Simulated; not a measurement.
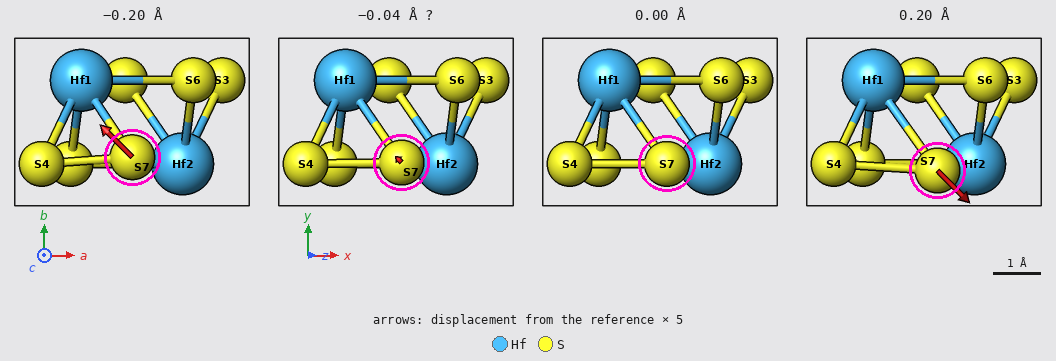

A crystal of HfS3 (P2_1/m): an S atom (one in each cell of 8 atoms) is moved along Cartesian [1 -1 0], all else fixed. Style: ball-and-stick. Shown: the cell of the calculation, along the c axis. The ringed atoms are those of the scanned coordinate. Red arrows: displacements from the reference.

Theory: DFT PBEsol, scalar-relativistic, plane waves, PAW. Set-up: plane-wave cutoff 420 eV; k-point mesh 6 × 8 × 4; occupations gaussian; smearing width 0.05 eV; no spin polarisation. Energies (free energies at the smearing named) are counted from the relaxed crystal.

```json
{"displacement (Å)": "−0.20", "E − E(ref) (meV/cell)": "234.4"}
{"displacement (Å)": "−0.16", "E − E(ref) (meV/cell)": "144.9"}
{"displacement (Å)": "−0.12", "E − E(ref) (meV/cell)": "78.6"}
{"displacement (Å)": "−0.04", "E − E(ref) (meV/cell)": "?"}
{"displacement (Å)": "0.00", "E − E(ref) (meV/cell)": "0.0"}
{"displacement (Å)": "0.08", "E − E(ref) (meV/cell)": "28.4"}
{"displacement (Å)": "0.16", "E − E(ref) (meV/cell)": "104.0"}
{"displacement (Å)": "0.20", "E − E(ref) (meV/cell)": "155.0"}
```

Estimate the missing energy from the other rows, and compare with the calculation.

A straight line between the two neighbours gives 26.2 meV/cell. A cubic through the four nearest rows (−0.16, −0.12, 0.00, 0.08) gives, with Lagrange weights, (−0.2500)(144.9) + (0.6000)(78.6) + (0.7500)(0.0) + (−0.1000)(28.4) = 8.1 meV/cell. The calculation gives 8.1 meV/cell, so the cubic is right to the digits shown and the straight line 18.1 meV/cell too high, as the curve bends upwards here.

The whole profile:

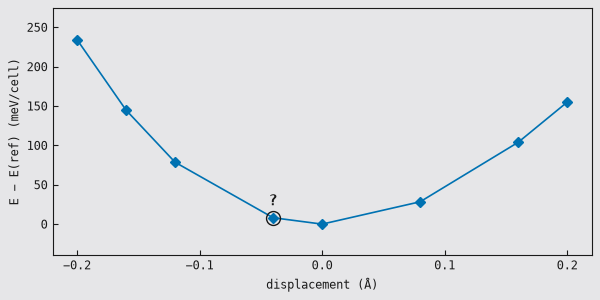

Limits of the set-up: layers or molecules are held without a dispersion correction, so any spacing between them is unreliable.

Time and hardware: 8 of the runs behind this (PBEsol single point; inputs of 8 atoms) took 25 to 62 s of wall time each (median 48 s), on 2 threads of Arm Neoverse V1. Launch command: `dft run input.yaml --threads 2 --pin off --max-ram 5120MiB --backend cpu --events-out ev --progress --plain --runs-dir out`. The hosts were shared, so the times are rough. The program was a development build.
